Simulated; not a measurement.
Single-point calculation of Hf$_{16}$BO$_{31}$ (charge −1) (part 3 of 3)

The same run, continued: Hf$_{16}$BO$_{31}$ (defect cell, 48 atoms in the cell, total charge −1); DFT PBE, scalar-relativistic, plane waves, PAW, spin-polarised; cutoff 420 eV, 2×2×1 k-mesh, Gaussian smearing of 0.05 eV, collinear spins. The structure derives from a Materials Project entry.

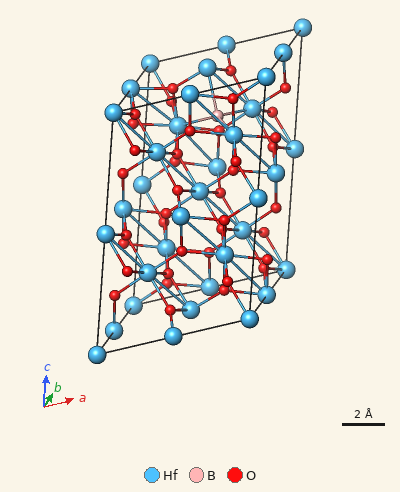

Figure 1. The input geometry (ball-and-stick view of the cell of the calculation, seen slightly off an axis). An atom can appear more than once, as a periodic image.

Results in brief

```json
{"quantity": "outcome", "value": "converged"}
{"quantity": "electrons treated", "value": "606"}
{"quantity": "free energy", "value": "−269350.0920 eV"}
{"quantity": "Fermi energy", "value": "15.883 eV"}
{"quantity": "gap on the k-point mesh", "value": "0.53 eV"}
{"quantity": "net moment of the cell", "value": "2.00 μB"}
{"quantity": "integrated absolute moment", "value": "2.06 μB"}
{"quantity": "largest force (length of the vector)", "value": "2.575 eV/Å"}
{"quantity": "wall time", "value": "3.1 min (CPU time 12 min)"}
{"quantity": "peak memory", "value": "4.1 GiB"}
```

Remarks

The cell is charged and computed with a neutralising background, so its energy and pressure depend on the cell and aren't those of a real crystal. Spin–orbit coupling is left out, which matters for Hf.

Hardware used: 4 threads of Arm Neoverse V2. The host was shared, and the program was a development build.
